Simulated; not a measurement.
Input

```
crystal:
  lattice:
    - [4.8126997814, 0.0, 0.0]
    - [0.0, 4.87188446, 0.0]
    - [-0.8628854487, 0.0, 4.9665942755]
  atoms:
    - { symbol: Ti, position: [0.27743526, 0.05280836, 0.21314827] }
    - { symbol: Ti, position: [0.72256474, 0.55280836, 0.28685173] }
    - { symbol: Ti, position: [0.72256474, 0.94719164, 0.78685173] }
    - { symbol: Ti, position: [0.27743526, 0.44719164, 0.71314827] }
    - { symbol: O, position: [0.06383822, 0.17696552, 0.85155674] }
    - { symbol: O, position: [0.93616178, 0.67696552, 0.64844326] }
    - { symbol: O, position: [0.93616178, 0.82303448, 0.14844326] }
    - { symbol: O, position: [0.06383822, 0.32303448, 0.35155674] }
    - { symbol: O, position: [0.44536099, 0.75763174, 0.46677186] }
    - { symbol: O, position: [0.55463901, 0.25763174, 0.03322814] }
    - { symbol: O, position: [0.55463901, 0.24236826, 0.53322814] }
    - { symbol: O, position: [0.44536099, 0.74236826, 0.96677186] }
hamiltonian:
  xc: r2scan
  pseudopotentials: { kind: paw }
kpoints:
  mp_grid: { grid: [6, 6, 6] }
scf:
  occupations: { method: fermi_dirac, width: 0.05 }
output:
  forces: true
  stress: true
  eigenvalues: true
  write_density: true
  write_potential: true
  elf: true
  volumetric_format: npy
relax:
  f_tol: 0.01
  max_steps: 40
  cell: { stress_tol: 0.05 }
```

Run with:

```sh
dft run input.yaml --threads 4 --pin off --max-ram 11264MiB --backend cpu --events-out ev --progress --plain --runs-dir out
```

Below, planes, directions and counts refer to the conventional cell (a = 4.80 Å, b = 4.87 Å, c = 5.04 Å, α = 90.00°, β = 99.88°, γ = 90.00°).

The fields are those of the relaxed geometry.

Space group P2₁/c; a cell that goes back to a database of computed crystals (as listed there, or changed since), not necessarily the ambient phase.

The calculation used Kohn-Sham DFT of a periodic cell, r2SCAN, built-in PAW.

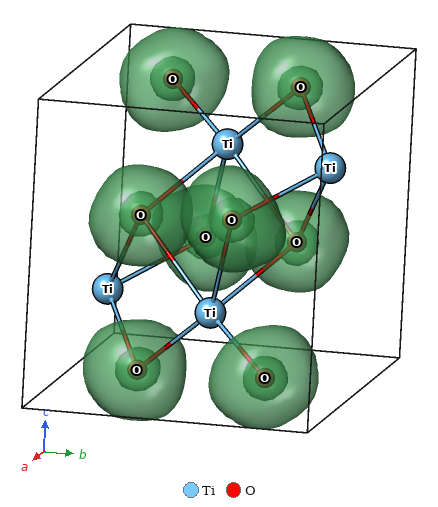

TiO2. Isosurface of the ELF at 0.7 (green), seen slightly off an axis. Core shells and regions of very low density are left out. Sticks mark near contacts.

In a PAW calculation such maps are meaningful between the atoms, not at the nuclei.

Q: Describe the localisation domains.

A: At this value the surface marks out eight regions wrapped around O (the valence shell of each), counted in one cell of 12 atoms. Regions shared between cells count once. Profiles from the grid: Ti–O (1.86 Å): the ELF peaks at about 0.80 in the valence shell of O, 0.6 Å from its nucleus, and is about 0.25 at the midpoint; no shared electron pair shows on this line. Ti–O (1.97 Å): the ELF peaks at about 0.85 in the valence shell of O, 0.6 Å from its nucleus, and is about 0.20 at the midpoint (no localised pair shows between them).

Q: Metal or insulator at this level of theory?

A: It is gapped, with a Kohn–Sham gap of 2.7 eV at the computed k-points, an upper bound to the gap of this method.

A run of the r2SCAN cell relaxation behind this (12 atoms in its input) took 3.9 min (wall time) on 4 threads of Intel Xeon at 2.5 GHz (Skylake/Cascade Lake), with a peak memory of 1.1 GiB. The host was shared, so the time is rough. The program was a development build.
